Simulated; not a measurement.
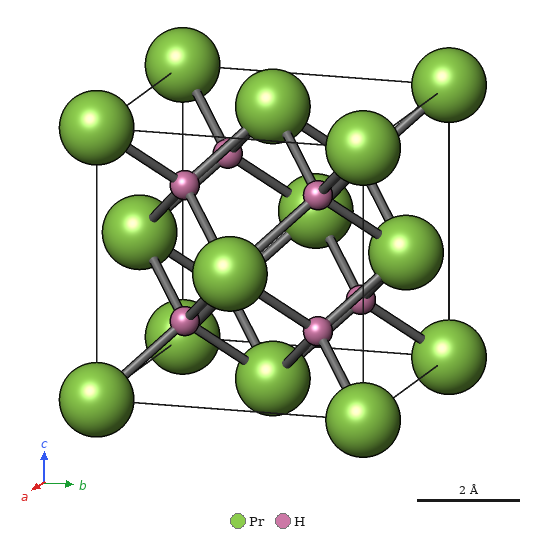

We look at a ball-and-stick model of the crystal slightly off an axis. The lines enclose the conventional unit cell; boundary atoms appear with their images.

The cell is given by a = 5.517 Å, b = 5.517 Å, c = 5.517 Å, α = 90.00°, β = 90.00°, γ = 90.00°.

The composition is PrH$_{2}$.

Question: Which of the Bravais lattices applies?

Answer: Face-centred cubic.

Question: Identify the structure type.

Answer: Fluorite (CaF₂ type).

Question: What is H bonded to?

Answer: Four Pr in a tetrahedral arrangement at about 2.4 Å.

Question: What extended units do the bonds make?

Answer: The bonds build a three-dimensional framework.

Source of the structure: a structure as deposited in the Crystallography Open Database. Earlier steps of the study may have refined or changed the cell and positions. A calculation with the program used it as input.

The run behind this (6 atoms in its input) took 25 s on 2 threads (processor not recorded). The program was a development build.
